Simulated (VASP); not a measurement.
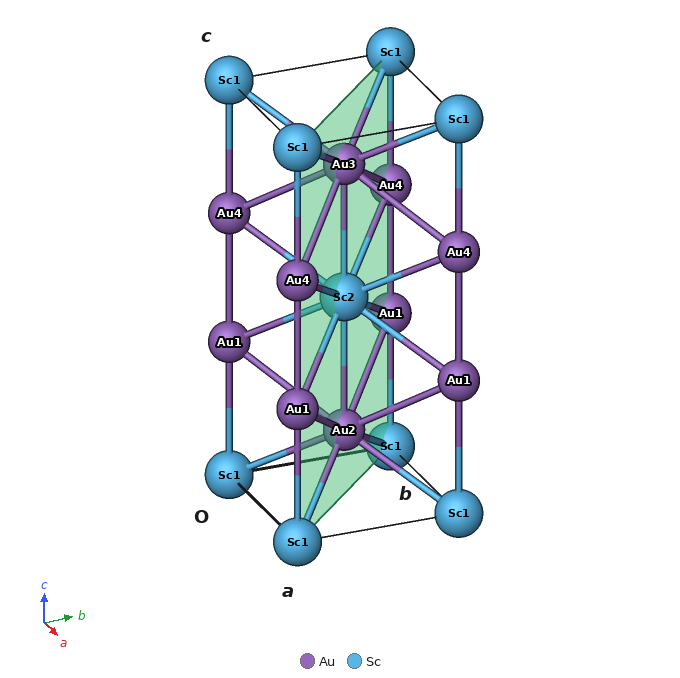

Crystal: ScAu₂, the end point of a relaxation with VASP 6.6.1, VASP Kohn-Sham DFT of a periodic cell, r2SCAN, VASP PAW PBE potentials, recommended. The shaded plane is a symmetry element of the crystal. All values are computed from the atomic coordinates in the standard setting (tolerance 0.002 Å).

a = 3.544 Å, b = 3.544 Å, c = 8.777 Å, α = 90.00°, β = 90.00°, γ = 90.00°.

```tsv
atom	x	y	z
Au1	0.0000	0.0000	0.3369
Au2	0.5000	0.5000	0.1631
Sc1	0.0000	0.0000	0.0000
Au3	0.5000	0.5000	0.8369
Au4	0.0000	0.0000	0.6631
Sc2	0.5000	0.5000	0.5000
```

> Is it a mirror or a glide plane, and what is the operation?

It is a mirror plane, parallel to (1 1 0), through (1/2, 1/2, 1/2): x, y, z → −y+1, −x+1, z.

> Onto which atom does it carry each atom (up to whole multiples of a, b and c)?

Au1 → Au1, Au2 → Au2, Sc1 → Sc1, Au3 → Au3, Au4 → Au4, Sc2 → Sc2.

Run time: the r2SCAN cell relaxation behind this (3 atoms in its input) needed 30 min (wall time) on one MPI rank of AMD EPYC 7R43 (Zen 3). Command: `mpirun -np 1 vasp_std > vasp.out`. The host was shared with other jobs, which can slow a run.
